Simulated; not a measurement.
**Run report: SrTiO$_{3}$, band-structure calculation**

The run: band-structure calculation of SrTiO$_{3}$ (Pm-3m, 5 atoms in the cell). Method and program: DFT, PBE, plane waves, PAW, no spin polarisation.

The structure derives from a Materials Project entry. The geometry comes from this level: r2SCAN. Figures and captions count atoms from 1; the log counts them from 0 in places.

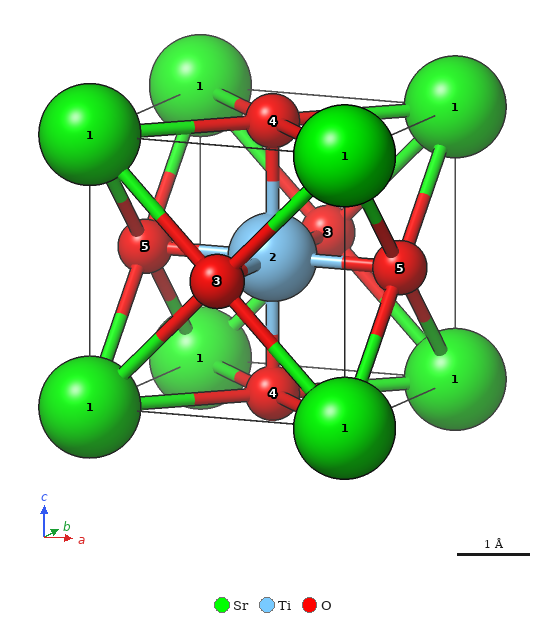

The structure as given in the input (ball-and-stick view of the cell of the calculation, seen slightly off an axis; atoms are numbered from 1 in the order of the input).

The input:
```yaml
crystal:
  lattice:
    - [3.9068515009, 0.0, 0.0]
    - [0.0, 3.9068515009, 0.0]
    - [0.0, 0.0, 3.9068515009]
  atoms:
    - { symbol: Sr, position: [0.0, 0.0, 0.0] }
    - { symbol: Ti, position: [0.5, 0.5, 0.5] }
    - { symbol: O, position: [0.5, 0.0, 0.5] }
    - { symbol: O, position: [0.5, 0.5, 0.0] }
    - { symbol: O, position: [0.0, 0.5, 0.5] }
kpoints:
  mp_grid: { grid: [6, 6, 6] }
  band_path:
    path:
      - [[0.0, 0.0, 0.0], [-5.554833631457e-53, 0.5, -4.108017978056e-36], [0.5, 0.5, -2.464810786834e-35], [0.0, 0.0, 0.0], [0.5, 0.5, 0.5], [-5.554833631457e-53, 0.5, -4.108017978056e-36]]
      - [[0.5, 0.5, 0.5], [0.5, 0.5, -2.464810786834e-35]]
    npoints: 10
hamiltonian:
  xc: pbe
scf:
  occupations: { method: fermi_dirac, width: 0.02 }
  n_extra_bands: 5
output:
  forces: true
  stress: true
  eigenvalues: true
```

Launch command:
```bash
dft run input.yaml --threads 4 --pin off --max-ram 5529MiB --backend cpu --events-out ev --progress --plain --runs-dir out
```

Output:
```
scf.n_extra_bands = 5 over 20 filled bands (N_el = 40.0): the run solves 25 bands
Engine: dft, aarch64-unknown-linux-gnu
Pseudopotentials: kind: paw
Pseudopotential: Sr, paw, valence charge 10, recommended cutoff 420 eV (normal), Sr.paw
Pseudopotential: Ti, paw, valence charge 12, recommended cutoff 420 eV (normal), Ti.paw
Pseudopotential: O, paw, valence charge 6, recommended cutoff 420 eV (normal), O.paw
Functional definition: PBE
  parameter kappa = 0.804
  parameter beta = 0.06672455060314922
  exchange = pbe_x(kappa = kappa, mu = beta*pi^2/3)
  correlation = pbe_c(beta = beta)
Crystal: 5 atoms, lattice volume = 59.632 Å³
Basis set: ecut = 420 eV, 1189 PW (Γ), exchange–correlation on 54×54×54 points (8 copies of the dense FFT grid, shifted against one another)
Bands: 25, of which v1, the nominal top of the filled ones, is band 20 counted from 1 (19 counted from 0)
Symmetry: 48 space group operations
Space group: Pm-3m (ITA 221), of the structure as read, at distance tolerance 3.9e-5 Å
k-points: 20 of 216
Non-local potential: Sr, projectors of the file, l = 0: 3, l = 1: 2, l = 2: 2
Non-local potential: Ti, projectors of the file, l = 0: 3, l = 1: 2, l = 2: 3, l = 3: 1
Non-local potential: O, projectors of the file, l = 0: 2, l = 1: 2, l = 2: 1
PAW form: soft (Blöchl's): semilocal exchange-correlation on the pseudo side does not see the compensation charge
PAW one-centre angular grid: Sr, 110 points (default); XC on 64 Gauss nodes
PAW one-centre angular grid: Ti, 590 points (default); XC on 64 Gauss nodes
PAW one-centre angular grid: O, 110 points (default); XC on 64 Gauss nodes
Initial density: superposition of atomic densities (neutral atoms: chi_scale 0, normalization atom), corrected by the library's trained network
Initial wavefunctions: pseudopotential atomic-orbital guess
Functional: x = pbe(κ = 0.804, μ = 0.2195149727645171), c = pbe(β = 0.06672455060314922)
SCF iter   1: F=—  HF=-7754.468170 eV  |F-HF|=—  |Δ(HF+E_count)|=         —  Δρ=1.98e-3  dr2=1.30e-3  ethr=1.77e-3  ⟨swp⟩=7.6  Hψ=2675  notcnv=0
preconditioner: auto → Resta (q_TF=auto, 2.553 Å⁻¹)  ε∞=5.6  [insulator: Δε(μ)=1.866 eV  Ē_g=12.245 eV  σ=0.020 eV  W_gap=1.00  n_scr=18 (ndim 8)  ℏωp=26.3 eV  f_vac=0.000  D(μ)=0.00/eV (n_scr^D=0)  ε∞_Penn≈5.6]
SCF iter   2: F=—  HF=-7754.470469 eV  |F-HF|=—  |Δ(HF+E_count)|=   2.30e-3  Δρ=9.22e-4  dr2=2.10e-4  ethr=3.24e-6  ⟨swp⟩=3.5  Hψ=1175  notcnv=0  defer=7
SCF iter   3: F=—  HF=-7754.470590 eV  |F-HF|=—  |Δ(HF+E_count)|=   1.20e-4  Δρ=2.30e-4  dr2=1.92e-5  ethr=5.26e-7  ⟨swp⟩=2.3  Hψ=668  notcnv=0  defer=10
SCF iter   4: F=—  HF=-7754.469980 eV  |F-HF|=—  |Δ(HF+E_count)|=   6.10e-4  Δρ=6.50e-5  dr2=3.02e-6  ethr=4.80e-8  ⟨swp⟩=2.0  Hψ=876  notcnv=0  defer=9
SCF iter   5: F=—  HF=-7754.469980 eV  |F-HF|=—  |Δ(HF+E_count)|=   2.25e-7  Δρ=2.41e-5  dr2=4.99e-7  ethr=7.55e-9  ⟨swp⟩=1.9  Hψ=508  notcnv=0  defer=9
SCF iter   6: F=-7754.469980 eV  HF=-7754.469980 eV  |F-HF|=3.02e-8  |Δ(HF+E_count)|=   5.51e-8  Δρ=5.27e-6  dr2=3.90e-8  ethr=2.50e-10  ⟨swp⟩=8.6  Hψ=2268  notcnv=0
SCF 1 converged in 6 iterations: F = -7754.469980 eV  dr2 = 3.90e-8
  greatest PAW one-centre occupation: 0.999 electrons in one spin orbital (limit 2), on the Ti atom at site 1 (counted from 0), in its partial waves of l = 0
NSCF: frozen V_eff on 62 k-points
SCF converged after 6 iterations
Free energy (F): -7754.469980 eV
Harris-Foulkes:  -7754.469980 eV  (|F-HF|=3.02e-8)
Internal energy: -7754.469980 eV  (E = F + TS)
E sigma→0 (E₀):  -7754.469980 eV
Fermi energy:    10.919004 eV
--- Per-component energies (eV) ---
  E_band       = -205.572691
  E_kinetic    = 1048.382365
  E_local      = -2385.973848  (includes V_loc(G=0)·N_el)
  E_nonlocal   = 348.023275
  E_hartree    = 835.394316
  E_xc         = -496.637043
  E_vxc        = -572.479274  (∫ρ·V_xc dr)
  E_paw        = -4213.734598  (= ΣΔE_a)
  E_vpaw       = -314.316213  (= ΣTr[D̂ρ^β])
  E_aug_tail   = 0.007574  (compensation charges beyond the density's cutoff)
  E_ewald      = -2889.932020
  E_smearing   = -0.000000  (= −TS)
  E_closure    = 0.000000  (closes the sum)
  Σ components = -7754.469980   (vs F -7754.469980, Δ=0.00e0)
--- Forces (eV/Å), atoms counted from 1 ---
  atom   1  Sr    -0.00000000     0.00000000    -0.00000000
  atom   2  Ti     0.00000000     0.00000000    -0.00000000
  atom   3  O      0.00000000    -0.00000000    -0.00000000
  atom   4  O      0.00000000     0.00000000    -0.00000000
  atom   5  O      0.00000000    -0.00000000    -0.00000000
  max |Σ_I F_I| component: 2.43e-29 eV/Å
--- Stress (GPa, compression-positive) ---
        4.056884       0.000000      -0.000000
        0.000000       4.056884       0.000000
       -0.000000       0.000000       4.056884
  P = ⅓ Tr σ = 4.0569 GPa (40.569 kbar)
--- Band table (eV; the first three rows and the last of 20) ---
  k-point 0: bands = ["-46.4251", "-22.7434", "-22.6864", "-22.6864", "-22.6864", "-7.4382", "-6.4567", "-6.4567", "-4.7388", "-4.7388", "-4.7388", "7.1637", "7.1637", "7.1637", "8.8040", "8.8040", "8.8040", "9.6282", "9.6282", "9.6282", "11.8576", "11.8576", "11.8576", "14.3107", "14.3107"]
  k-point 1: bands = ["-46.4248", "-22.7801", "-22.6857", "-22.6857", "-22.6613", "-7.4544", "-6.4489", "-6.4469", "-4.7271", "-4.7271", "-4.5675", "6.8138", "7.1467", "7.1467", "8.4692", "8.4692", "8.5783", "8.8737", "9.4797", "9.4797", "11.8974", "12.4270", "12.4270", "14.3160", "15.0514"]
  k-point 2: bands = ["-46.4241", "-22.8306", "-22.6841", "-22.6841", "-22.6337", "-7.5735", "-6.4273", "-6.2695", "-4.7034", "-4.7034", "-4.2842", "6.0648", "7.1302", "7.1302", "7.8701", "7.8987", "7.8987", "8.1821", "9.3148", "9.3148", "11.9798", "13.3532", "13.3532", "14.3224", "16.0891"]
  k-point 19: bands = ["-46.4213", "-22.7503", "-22.7503", "-22.7503", "-22.6826", "-6.0954", "-6.0954", "-6.0954", "-5.0034", "-5.0034", "-5.0034", "5.3581", "5.8193", "5.8193", "6.2564", "6.2564", "6.2564", "9.9744", "9.9744", "9.9744", "14.4536", "14.4536", "14.4536", "16.9469", "16.9469"]
```

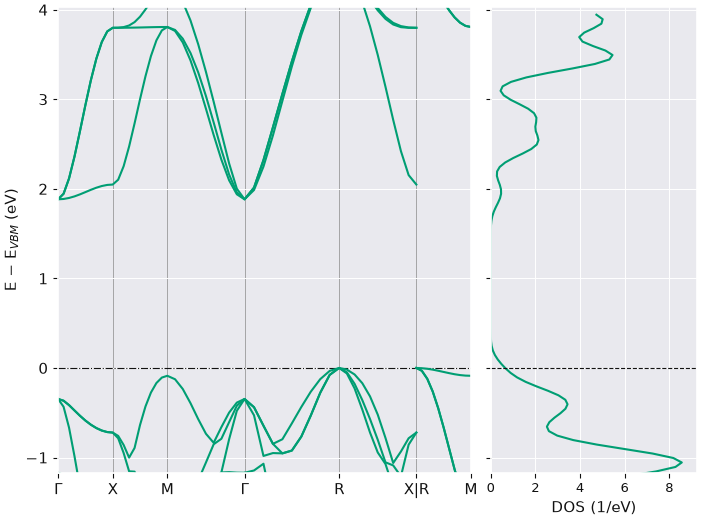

Band structure along Γ–X–M–Γ–R–X|R–M and density of states (the curve is built from the levels of the k mesh with Gaussians 0.3 eV wide, which also blur the band edges), with energies from the valence-band top. There is a gap of 1.88 eV on this path, indirect, from R to Γ.

Summary:

- outcome: converged
- space group (tolerance 0.01 Å): Pm-3m (221)
- electrons treated: 40
- free energy: −7754.4700 eV
- Fermi energy: 10.919 eV
- gap on the k-point mesh: 1.88 eV
- pressure: 4.06 GPa
- largest force (length of the vector): under 0.001 eV/Å
- hardware: 4 threads of Arm Neoverse V1, 24 GiB of memory available, shared host
- wall time: 1.3 s (CPU time 4.3 s)
- peak memory: 0.35 GiB
